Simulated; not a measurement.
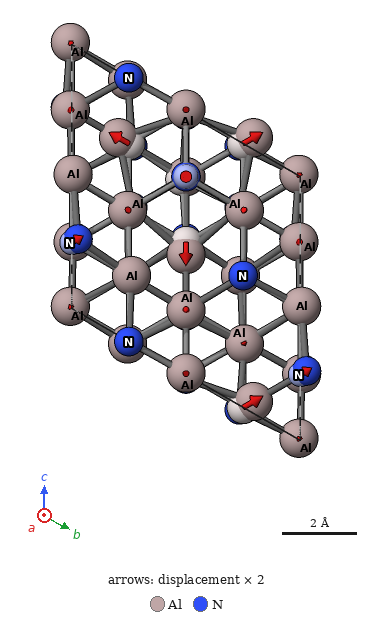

A relaxation of a defect cell of composition Al$_{17}$N$_{16}$. The starting structure is drawn faded, the final one solid; red arrows show the displacements, magnified 2 times.

Style: ball-and-stick. Shown: the cell of the calculation (origin shifted), along the a axis.

Case: Al interstitial, charge +0, atoms relaxed.

The calculation used an electronic-structure code, DFT PBE, scalar-relativistic, plane waves, PAW. Set-up: plane-wave cutoff 420 eV; k-point mesh 2 × 2 × 2; occupations gaussian; smearing width 0.02 eV; mesh shifted by (0.5, 0.5, 0.5); collinear spin; atoms relaxed in a fixed cell; force threshold 0.02 eV/Å; at most 60 steps.

Q: What did the optimiser do to the structure, and how much energy did it gain?

A: The largest moves, 0.35 Å, are those of Al atoms. Largest moves by element: Al 0.35 Å, N 0.21 Å. The cell stays as it was. Some distances before and after: Al–Al 1.829 → 2.251 Å, Al–Al 1.943 → 2.251 Å, Al–N 2.334 → 2.054 Å, Al–Al 2.028 → 2.251 Å. Among the angles between lasting bonds that change: Al–N–Al 109.5° → 135.4°, N–Al–Al 74.6° → 57.6°, N–Al–Al 73.6° → 57.6°. Over 5 geometry steps the energy falls by 8.000 eV per cell of the calculation. The largest force component goes from 9.2 to 0.0034 eV/Å.

Limits of the set-up: the k-point mesh may be coarse for a cell with partly filled bands; the periodic images lie only 7.6 Å apart, so the values are limited by the cell's size.

Time and hardware: a run of the PBE relaxation behind this (33 atoms in its input) took 73 s of wall time on 4 threads of Intel Xeon Platinum 8488C (Sapphire Rapids), with a peak memory of 1.1 GiB. The command was `dft run input.yaml --threads 4 --pin off --max-ram 8192MiB --backend cpu --events-out ev --progress --plain --runs-dir out`. The host was shared, so the time is rough. The program was a development build.
